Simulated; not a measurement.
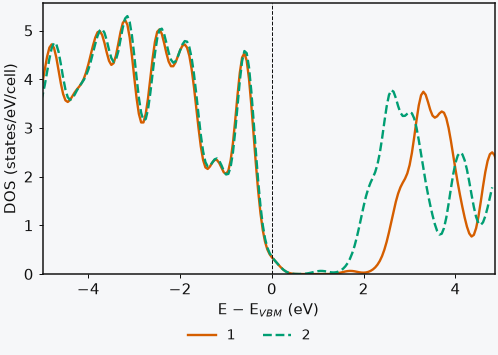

Total densities of states of ZnIn$_{2}$S$_{4}$, space group P3m1, 7 atoms in the cell, by two methods on the same cell. The curves are built from the levels of the k mesh with Gaussians 0.4 eV wide, which also blur the band edges. Each is counted from its own valence-band top.

Which curve is which? The methods: HSE06, PBE0.

Answer. 1 is PBE0; 2 is HSE06. PBE0 gives a gap of 1.71 eV and HSE06 gives a gap of 1.07 eV.

Settings. PBE0: DFT, PBE0, plane waves, PAW, no spin polarisation, 6×6×2 k mesh, 420 eV cutoff. HSE06: DFT, HSE06, plane waves, PAW, no spin polarisation, 6×6×2 k mesh, 420 eV cutoff.

The atoms aren't at rest in this cell (largest force 0.3 eV/Å), so the relaxed material can differ.

Time and hardware: two timed runs behind this (inputs of 7 atoms) needed 2.1 min of wall time each, on 4 threads of Arm Neoverse V2. The hosts were shared with other jobs. The program was a development build.
